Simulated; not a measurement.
Al$_{2}$O$_{3}$

The calculation's input:

```
crystal:
  lattice:
    - [4.613777, 0.0, 0.0]
    - [0.0, 9.563279, 0.0]
    - [0.0, 0.0, 3.119862]
  atoms:
    - { symbol: Al, position: [0.982975, 0.824573, 0.0] }
    - { symbol: Al, position: [0.017025, 0.175427, 0.0] }
    - { symbol: Al, position: [0.482975, 0.675427, 0.5] }
    - { symbol: Al, position: [0.517025, 0.324573, 0.5] }
    - { symbol: O, position: [0.5, 0.5, 0.5] }
    - { symbol: O, position: [0.123635, 0.75305, 0.5] }
    - { symbol: O, position: [0.376365, 0.25305, 0.0] }
    - { symbol: O, position: [0.623635, 0.74695, 0.0] }
    - { symbol: O, position: [0.0, 0.0, 0.0] }
    - { symbol: O, position: [0.876365, 0.24695, 0.5] }
hamiltonian:
  xc: pbe
  pseudopotentials: { kind: paw }
  dispersion: d4
kpoints:
  mp_grid: { grid: [6, 3, 9] }
scf:
  occupations: { method: fermi_dirac, width: 0.05 }
output:
  forces: true
  stress: true
  eigenvalues: true
  write_density: true
  write_potential: true
  elf: true
  volumetric_format: npy
relax:
  f_tol: 0.01
  max_steps: 40
  cell: { stress_tol: 0.05 }
```

Command:

```sh
dft run input.yaml --threads 4 --pin off --max-ram 11264MiB --backend cpu --events-out ev --progress --plain --runs-dir out
```

Below, planes, directions and counts refer to the conventional cell (a = 4.52 Å, b = 9.57 Å, c = 3.01 Å, α = 90.00°, β = 90.00°, γ = 90.00°).

The fields are those of the run's last geometry, not of the input's.

Space group Pnnm; a structure from a database of computed crystals, not necessarily the ambient phase.

The calculation used Kohn-Sham DFT of a periodic cell, PBE with D4, built-in PAW.

What can the converged valence pseudo-density and electron localisation function tell about the bonding?

Answer. Al–O (1.68 Å): the density is about 0.9 e/Å³ at the midpoint; the ELF peaks at about 0.85 in the valence shell of O, 0.7 Å from its nucleus, and is about 0.80 at the midpoint.
Al–O (1.81 Å): ρ at the midpoint is about 0.69 e/Å³; the ELF peaks at about 0.85 in the valence shell of O, 0.7 Å from its nucleus, and is about 0.80 at the midpoint.

Metal or insulator at this level of theory?

Answer. It is gapped, with a Kohn–Sham gap of 3.5 eV on the k-point mesh, an upper bound to the gap of this method.

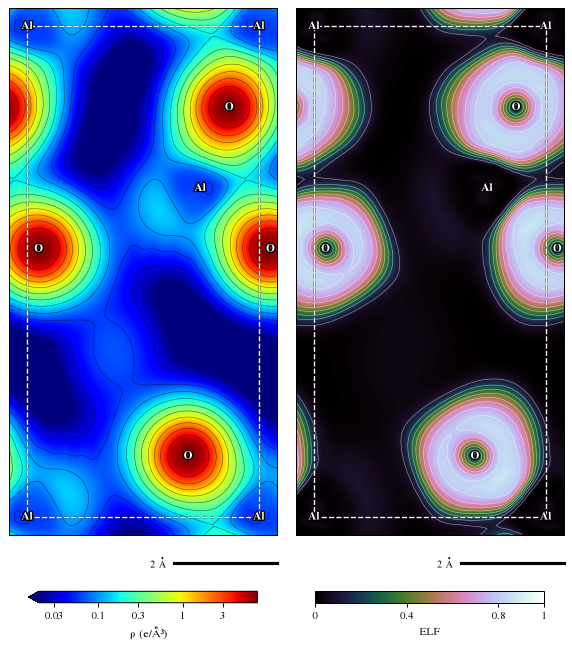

Computed valence pseudo-density and electron localisation function on the (001) plane of the conventional cell, in this order. 

The density is the valence pseudo-density of a PAW calculation; it isn't the true density close to the nuclei.

A run of the PBE+D4 cell relaxation behind this (10 atoms in its input) took 52 s of wall time on 4 threads of Arm Neoverse V2, with a peak memory of 0.52 GiB. The host was shared, so the time is rough. The program was a development build.
